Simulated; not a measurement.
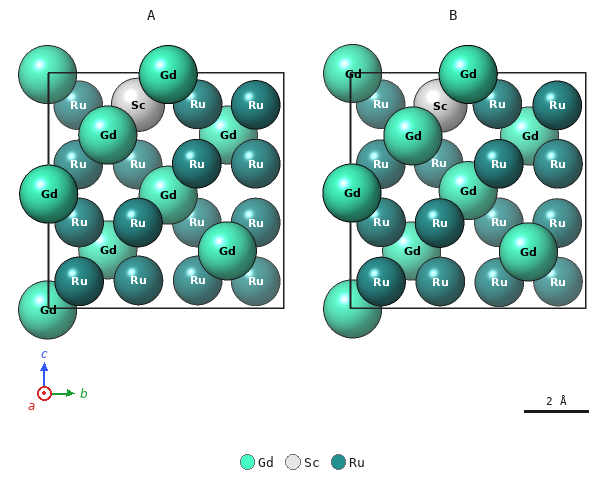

Two geometries of a defect cell of composition Gd8ScRu15, drawn at one scale. One is the start of a relaxation, the other its converged end. A spheres-only model of the cell of the calculation (origin shifted), seen along the a axis.

Theory: DFT PBEsol, scalar-relativistic, plane waves, PAW. Settings: plane-wave cutoff 420 eV; k-point mesh 3 × 3 × 3; occupations gaussian; smearing width 0.05 eV; collinear spin; atoms relaxed in a fixed cell; force threshold 0.03 eV/Å; at most 40 steps.

> Which geometry has the lower energy?

Structure A is the relaxed one. Atoms near the defect were shaken at random by about 0.03 Å in each direction, so part of the fall in energy undoes that. The atom that moves furthest is a Gd atom (0.16 Å along [0 1 −2]). Largest moves by element: Gd 0.16 Å, Ru 0.10 Å, Sc 0.03 Å. The cell doesn't change. Near-neighbour distances that change, for instance: Gd–Gd 3.093 → 3.311 Å, Gd–Ru 3.209 → 3.016 Å, Gd–Sc 2.993 → 3.172 Å, Gd–Gd 3.159 → 3.312 Å. The energy falls by 0.546 eV per cell of the calculation in 3 geometry steps. Largest force component: 1.4 eV/Å at the start, 0.016 eV/Å at the end. Cost: 7 min on 8 threads of Arm Neoverse V2 (shared host), peak memory 5.6 GiB.

Limits of the set-up: the periodic images lie only 7.5 Å apart, so the values are limited by the cell's size.
